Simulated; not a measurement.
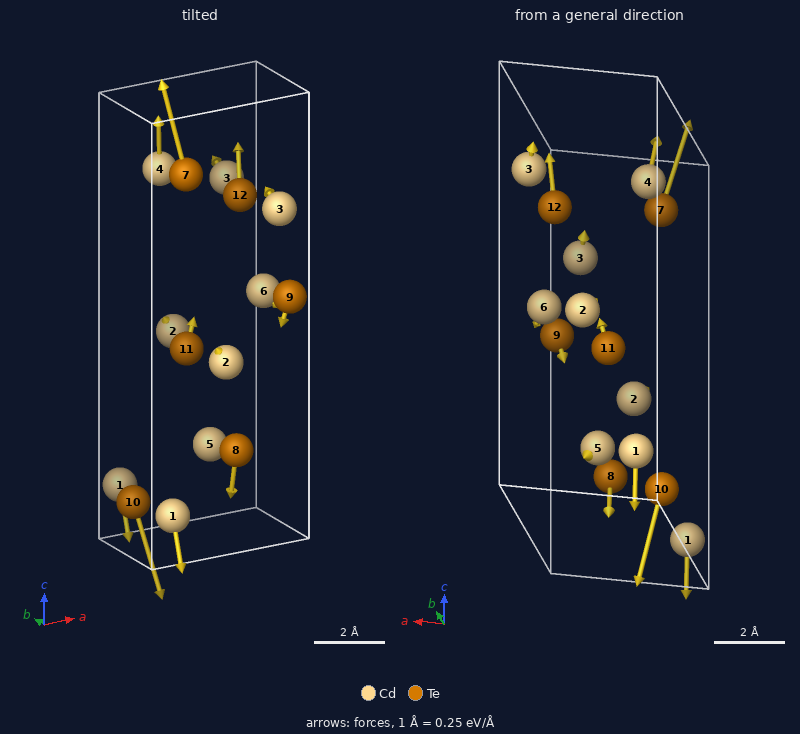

The crystal in a spheres-only representation, seen slightly off an axis and from a general direction. The simulation cell is outlined; an atom on or near a face, edge or corner is repeated at each equivalent position. The arrows are the computed forces on the atoms.

System: CdTe. The numbers come from an electronic-structure code, DFT PBE, scalar-relativistic, plane waves, PAW, using a basis cut at 420 eV, 7×5×3 k-mesh, Gaussian smearing of 0.05 eV, no spin polarisation.

Q: Has this structure been optimised to equilibrium?

A: No. The atoms still feel forces of up to about 0.62 eV/Å, far above a usual threshold of 0.01 to 0.03 eV/Å.

Q: On which atom is the force largest?

A: Te7 and Te10, about 0.62 eV/Å.

The cell started as a structure listed in the Materials Project. The crystal was then opened or pressed together across a cut. The program was used for an electronic-structure calculation on it.

Run time: the PBE single point behind this (12 atoms in its input) took 73 s of wall time on 2 threads of Intel Xeon Platinum 8375C (Ice Lake), with a peak memory of 1.8 GiB. The host was shared, and the program was a development build.
